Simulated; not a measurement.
System: wurtzite MgS, space group P6_3mc, 4 atoms in the cell; a = 4.035 Å, c = 6.432 Å (hexagonal axes). The screening parameter of a hybrid of HSE form with 25 % short-range exact exchange is varied; a larger ω cuts the exact exchange off at shorter range. Method: built-in PAW, no spin polarisation, no spin-orbit coupling, 4×4×2 k mesh, 420 eV cutoff, Fermi-Dirac smearing of 0.05 eV.

At ω = 0.3 Å⁻¹ the lowest conduction levels at the points plotted lie 4.29 eV (Γ), 5.46 eV (L), 5.55 eV (M) and 5.80 eV (A) above the valence top at Γ.

Q: How does each level move from ω = 0.1 Å⁻¹ to ω = 0.6 Å⁻¹?

A: Γ falls by 0.97 eV, L falls by 0.98 eV, M falls by 0.99 eV and A falls by 1.02 eV. The lowest is the one at Γ, over the whole range, so among these points the gap stays direct.

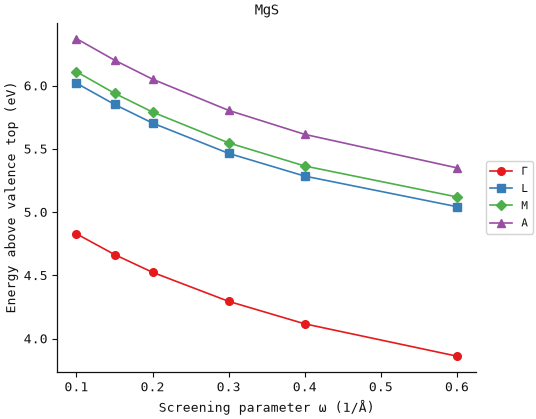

Lowest conduction level at each named k point, counted from the valence-band top at Γ.

| screening | Γ (eV) | L (eV) | M (eV) | A (eV) |
| --- | --- | --- | --- | --- |
| ω = 0.1 Å⁻¹ | 4.83 | 6.02 | 6.11 | 6.37 |
| ω = 0.15 Å⁻¹ | 4.66 | 5.85 | 5.94 | 6.20 |
| ω = 0.2 Å⁻¹ | 4.52 | 5.70 | 5.79 | 6.05 |
| ω = 0.3 Å⁻¹ | 4.29 | 5.46 | 5.55 | 5.80 |
| ω = 0.4 Å⁻¹ | 4.12 | 5.28 | 5.36 | 5.61 |
| ω = 0.6 Å⁻¹ | 3.86 | 5.04 | 5.12 | 5.35 |

The k mesh is coarse, so the values aren't converged, least of all with exact exchange. The PAW data sets were made with another functional. The usual form of MgS is rocksalt.

Cost: 6 timed runs behind this (inputs of 4 atoms) took 13 to 15 s of wall time each (median 14 s), on 2 threads of Arm Neoverse V1. Launch command: `dft run input.yaml --threads 2 --pin off --max-ram 5632MiB --backend cpu --events-out ev --progress --plain --runs-dir out`. The hosts were shared, so the times are rough. The program was a development build.
